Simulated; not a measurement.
**A series of single points on Ta2N**

System: Ta2N (P-3m1, 3 atoms in the cell).
Method: Kohn-Sham DFT of a periodic cell, LDA, built-in PAW, no spin polarisation.

The 5 runs differ only in the geometry, by an even scaling of the cell at fixed fractional positions. The structure derives from a Materials Project entry.

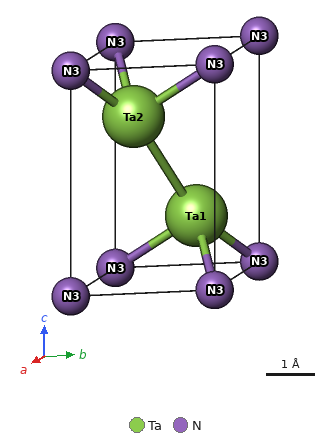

Figure 1. The structure of run 3 (ball-and-stick view of the cell of the calculation, seen slightly off an axis; atoms are numbered from 1 in the order of the input).

### Input of run 3
```yaml
crystal:
  lattice:
    - [3.0919691885, 0.0, 0.0]
    - [-1.5459845943, 2.6777238649, 0.0]
    - [0.0, 0.0, 4.8371565186]
  atoms:
    - { symbol: Ta, position: [0.3333333333, 0.6666666667, 0.254711] }
    - { symbol: Ta, position: [0.6666666667, 0.3333333333, 0.745289] }
    - { symbol: "N", position: [0.0, 0.0, 0.0] }
hamiltonian:
  xc: lda
  pseudopotentials: { kind: paw }
kpoints:
  mp_grid: { grid: [10, 10, 6] }
scf:
  occupations: { method: fermi_dirac, width: 0.05 }
output:
  forces: true
  stress: true
  eigenvalues: true
```

Command:
```bash
dft run input.yaml --threads 2 --pin off --max-ram 5632MiB --backend cpu --events-out ev --progress --plain --runs-dir out
```

Run 2 differs from it as follows:
```diff
-    - [3.0919691885, 0.0, 0.0]
-    - [-1.5459845943, 2.6777238649, 0.0]
-    - [0.0, 0.0, 4.8371565186]
+    - [3.0707906527, 0.0, 0.0]
+    - [-1.5353953264, 2.6593827149, 0.0]
+    - [0.0, 0.0, 4.8040242697]
```

### Results, with one run withheld

| run | volume per atom (Å³) | free energy per atom, from the lowest run given (meV) | pressure (GPa) |
| --- | --- | --- | --- |
| 1 | 12.805 | 0.00 | 3.48 |
| 2 | 13.077 | ? | ? |
| 3 | 13.350 | 10.46 | −9.17 |
| 4 | 13.895 | 59.46 | −19.28 |
| 5 | 14.439 | 139.25 | −27.34 |

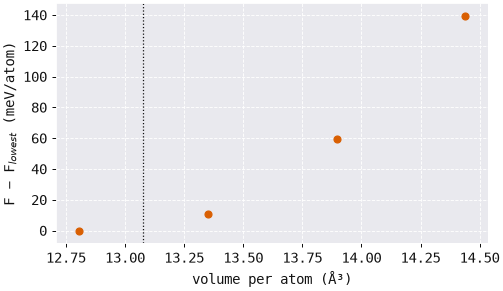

Figure 2. Free energy per atom of the runs given; the dotted line marks run 2.

Fit the runs given and predict run 2.

A quadratic polynomial in V^(−2/3) (the Birch–Murnaghan form), fitted to the 4 runs given, misses them by at most 0.05 meV per atom. With x = V^(−2/3) − 0.17552 Å⁻², it reads F = 28.569 − 10175 x + 8.6245e+05 x² (meV per atom). At run 2 it gives −0.08 meV per atom, and the run itself gives −0.14. The slope of the fit gives a pressure −dF/dV of −3.19 GPa there, and the run prints −3.20 GPa. The fit has its minimum at 12.941 Å³ per atom, where V d²F/dV² gives 312 GPa. Cell shape and fractional positions are held, so this is the stiffness under even scaling; the relaxed bulk modulus wasn't computed.

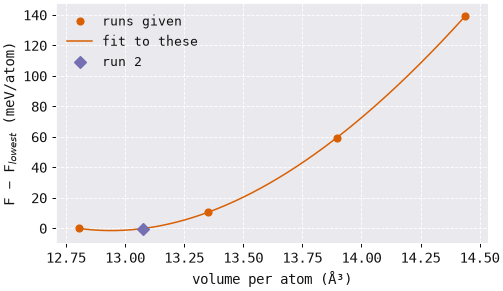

Figure 3. The fit and the withheld run.

### Output, shortened to warnings, some set-up lines, iterations and results (run 2)
```
Basis set: ecut = 420 eV, 761 PW (Γ)
Symmetry: 12 space group operations
k-points: 72 of 600
Initial density: superposition of atomic densities (neutral atoms: chi_scale 0, normalization atom), corrected by the library's trained network
[...]
SCF iter   1: F=—  HF=-19742.008671 eV  |F-HF|=—  |Δ(HF+E_count)|=         —  Δρ=1.01e-2  dr2=3.84e-2  ethr=1.77e-3  ⟨swp⟩=6.0  Hψ=6546  notcnv=0
SCF iter   2: F=—  HF=-19742.000716 eV  |F-HF|=—  |Δ(HF+E_count)|=   7.96e-3  Δρ=5.01e-3  dr2=1.17e-2  ethr=1.24e-4  ⟨swp⟩=1.9  Hψ=2155  notcnv=0
SCF iter   3: F=—  HF=-19741.998114 eV  |F-HF|=—  |Δ(HF+E_count)|=   2.60e-3  Δρ=2.32e-3  dr2=2.72e-3  ethr=3.78e-5  ⟨swp⟩=1.9  Hψ=1570  notcnv=0
SCF iter   4: F=—  HF=-19741.997296 eV  |F-HF|=—  |Δ(HF+E_count)|=   8.18e-4  Δρ=3.35e-4  dr2=7.64e-5  ethr=8.78e-6  ⟨swp⟩=2.1  Hψ=1894  notcnv=0
SCF iter   5: F=—  HF=-19741.997279 eV  |F-HF|=—  |Δ(HF+E_count)|=   1.71e-5  Δρ=7.18e-5  dr2=1.48e-6  ethr=2.46e-7  ⟨swp⟩=2.0  Hψ=1973  notcnv=0
SCF iter   6: F=-19741.997279 eV  HF=-19741.997279 eV  |F-HF|=2.42e-8  |Δ(HF+E_count)|=   3.05e-7  Δρ=1.09e-5  dr2=4.88e-8  ethr=3.23e-10  ⟨swp⟩=4.1  Hψ=6869  notcnv=0
SCF 1 converged in 6 iterations: F = -19741.997279 eV  dr2 = 4.88e-8
SCF converged after 6 iterations
Free energy (F): -19741.997279 eV
Harris-Foulkes:  -19741.997279 eV  (|F-HF|=2.42e-8)
Internal energy: -19741.984014 eV  (E = F + TS)
E sigma→0 (E₀):  -19741.990646 eV
Entropy (-TS):   -0.013265 eV (-4.422 meV/atom)
Fermi energy:    20.079357 eV
--- Per-component energies (eV) ---
  E_band       = -163.773333
  E_kinetic    = 868.118514
  E_local      = -1212.740888  (includes V_loc(G=0)·N_el)
  E_nonlocal   = 87.121478
  E_hartree    = 418.939945
  E_xc         = -495.372651
  E_vxc        = -486.983813  (∫ρ·V_xc dr)
  E_paw        = -16416.515026  (= ΣΔE_a)
  E_vpaw       = -257.170571  (= ΣTr[D̂ρ^β])
  E_aug_tail   = 0.000445  (compensation charges beyond the density's cutoff)
  E_ewald      = -2992.133680
  E_core_change = 0.597850  (= ΣΔE_core)
  E_smearing   = -0.013265  (= −TS)
  E_closure    = -0.000000  (closes the sum)
  Σ components = -19741.997279   (vs F -19741.997279, Δ=0.00e0)
--- Forces (eV/Å), atoms counted from 1 ---
  atom   1  Ta     0.00000000     0.00000000    -0.21169768
  atom   2  Ta    -0.00000000    -0.00000000     0.21169768
  atom   3  N     -0.00000000     0.00000000     0.00000000
  max |Σ_I F_I| component: 5.55e-17 eV/Å
--- Stress (GPa, compression-positive) ---
       -3.362074      -0.000000      -0.000000
       -0.000000      -3.362074      -0.000000
       -0.000000       0.000000      -2.862528
  P = ⅓ Tr σ = -3.1956 GPa (-31.956 kbar)
```

Notes: Spin–orbit coupling is left out, which matters for Ta. The cell holds an odd number of electrons but the run has no spin polarisation.
